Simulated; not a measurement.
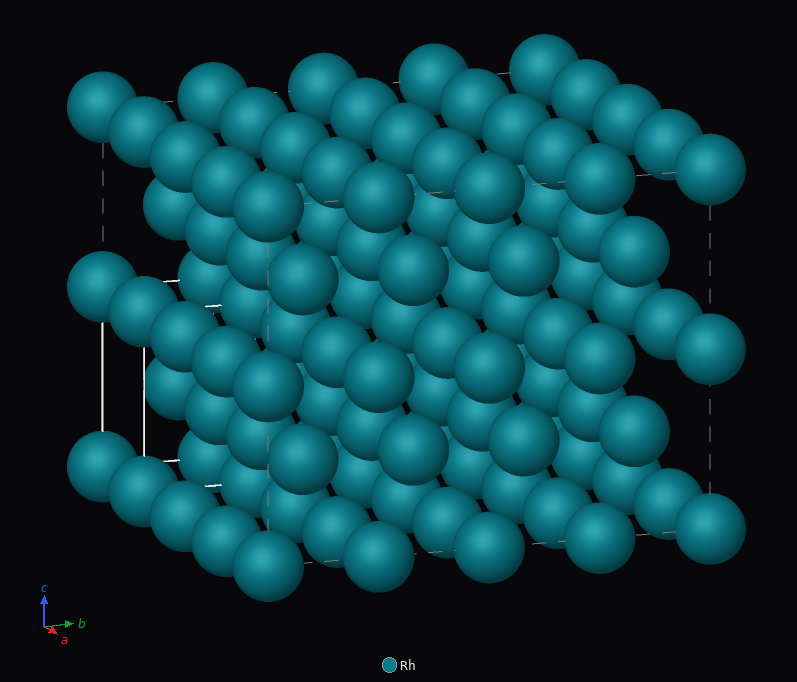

Spheres-only drawing of the structure, looking slightly off an axis. One conventional unit cell is drawn solid; the view covers 4×4×2 cells.

Rh, space group I4/mmm (No. 139), a = 2.55 Å, b = 2.55 Å, c = 3.99 Å, α = 90.00°, β = 90.00°, γ = 90.00°.

Calculation details: DFT LDA, scalar-relativistic, plane waves, PAW; a 420 eV plane-wave basis, k-points about 0.13 Å⁻¹ apart, Gaussian smearing of 0.15 eV, no spin polarisation.

### What is the band gap, if any?

No gap: in this calculation bands cross the Fermi level.

### Under what pressure is the structure?

The computed pressure is 6.8 GPa (compressed: it would expand). The stress isn't hydrostatic: its largest component is 16.8 GPa in size.

The structure was taken from a structure as deposited in the Crystallography Open Database. The cell was then strained or its atoms displaced on purpose. The program was used for an electronic-structure calculation on it.

At this level of theory the cell isn't at rest (compressed, at 7 GPa), so its distances can differ from those at equilibrium, the more so the softer the solid.

Run time: the LDA single point behind this took 18 s (wall time) on one thread of AMD EPYC (Zen 3), with a peak memory of 0.43 GiB. The command was `dft run input.yaml --threads 1 --pin off --max-ram 2560MiB --backend cpu --events-out ev --progress --plain --runs-dir out`. The host was shared, and the program was a development build.
